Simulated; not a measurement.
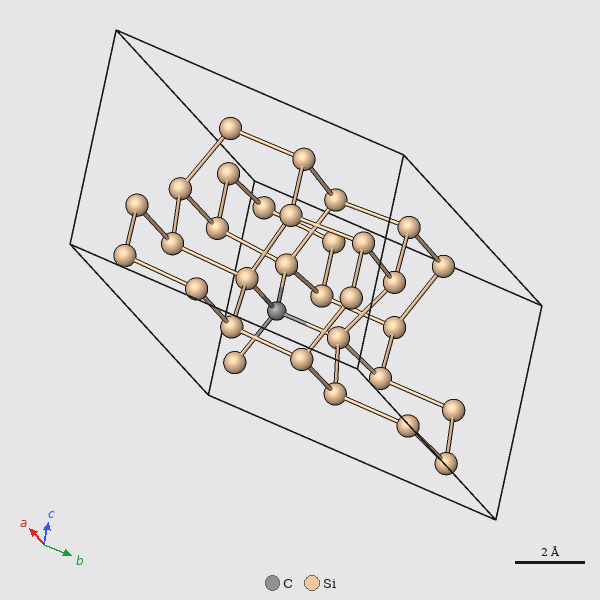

Crystal structure, ball-and-stick style, seen from a general direction. Lines trace the edges of the supercell. The host is Si, in a cell of 32 sites, and the cell is neutral.

**What defect is present?**

Carbon on a silicon site (a substitutional impurity). It is bonded to four Si in a tetrahedral arrangement at about 2.0 Å.

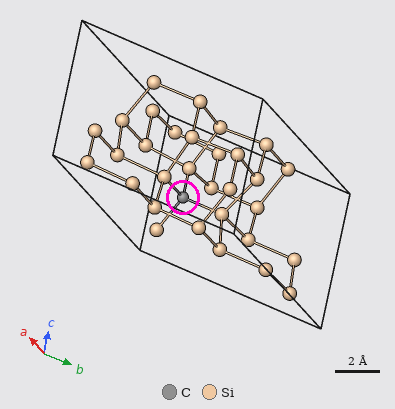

The same cell with a ring at the defect's site.

The atoms were relaxed in the host's cell with DFT PBE, scalar-relativistic, plane waves, PAW.

Cost: the PBE relaxation behind this (32 atoms in its input) took 17 s (wall time) on 8 threads of Arm Neoverse V1, with a peak memory of 1 GiB. The machine was shared with other jobs. The program was a development build.
